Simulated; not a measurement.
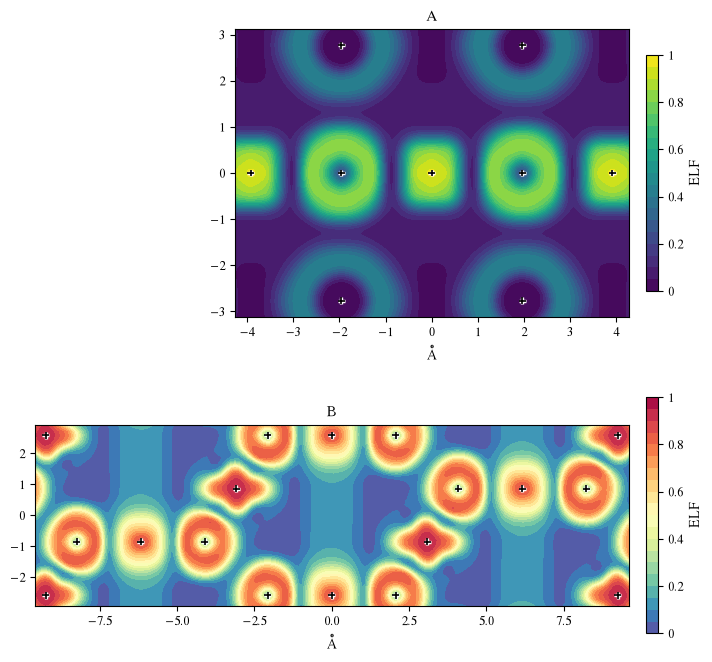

The electron localisation function of 2 systems, each on a plane through atoms (crosses mark nuclei in the plane).

The calculation used an electronic-structure code, DFT PBE+U, scalar-relativistic, plane waves, PAW.

System 1: CrPbO$_{3}$, the (011̄) plane of the conventional cell. Space group Pm-3m; a cell that goes back to a database of computed crystals (as listed there, or changed since), not necessarily the ambient phase; computed pressure about 2 GPa in this cell; Hubbard U of 6 eV on Cr d only; spin-polarised.

```yaml
crystal:
  lattice:
    - [3.91706, 0.00000, 0.00000]
    - [0.00000, 3.91706, 0.00000]
    - [0.00000, 0.00000, 3.91706]
  atoms:
    - { symbol: Cr, position: [0.00000, 0.00000, 0.00000] }
    - { symbol: Pb, position: [0.50000, 0.50000, 0.50000] }
    - { symbol: O, position: [0.00000, 0.00000, 0.50000] }
    - { symbol: O, position: [0.00000, 0.50000, 0.00000] }
    - { symbol: O, position: [0.50000, 0.00000, 0.00000] }
```

System 2: CrAgO$_{2}$, the (110) plane of the conventional cell. Space group R-3m; not relaxed (largest force 0.4 eV/Å); computed without spin polarisation; Hubbard U of 3.7 eV on Cr d only.

```yaml
crystal:
  lattice:
    - [2.98500, 0.00000, 0.00000]
    - [-1.49250, 2.58509, 0.00000]
    - [0.00000, 0.00000, 18.51000]
  atoms:
    - { symbol: Cr, position: [0.33333, 0.66667, 0.16667] }
    - { symbol: Cr, position: [0.00000, 0.00000, 0.50000] }
    - { symbol: Cr, position: [0.66667, 0.33333, 0.83333] }
    - { symbol: Ag, position: [0.00000, 0.00000, 0.00000] }
    - { symbol: Ag, position: [0.66667, 0.33333, 0.33333] }
    - { symbol: Ag, position: [0.33333, 0.66667, 0.66667] }
    - { symbol: O, position: [0.00000, 0.00000, 0.11190] }
    - { symbol: O, position: [0.66667, 0.33333, 0.44523] }
    - { symbol: O, position: [0.33333, 0.66667, 0.77857] }
    - { symbol: O, position: [0.66667, 0.33333, 0.22143] }
    - { symbol: O, position: [0.33333, 0.66667, 0.55477] }
    - { symbol: O, position: [0.00000, 0.00000, 0.88810] }
```

### Match each panel to its system.

Panel A is system 1, CrPbO$_{3}$: the plane holds Cr, Pb and O. Cr–O (1.96 Å): the ELF peaks at about 0.85 in the valence shell of O, 0.6 Å from its nucleus, and is about 0.20 at the midpoint; no localised pair shows between them. Panel B is system 2, CrAgO$_{2}$: the plane holds Cr, Ag and O. Cr–O (2.00 Å): the ELF peaks at about 0.85 in the valence shell of O, 0.6 Å from its nucleus, and is about 0.20 at the midpoint; no shared electron pair shows on this line.

Timing: of two timed runs behind this (PBE+U single point; inputs of 4 to 5 atoms), the shorter needed 25 s of wall time and the longer 52 s, on one thread of Arm Neoverse V2. Launch command: `dft run input.yaml --threads 1 --pin off --max-ram 2560MiB --backend cpu --events-out ev --progress --plain --runs-dir out`. The hosts were shared, so the times are rough. The program was a development build.
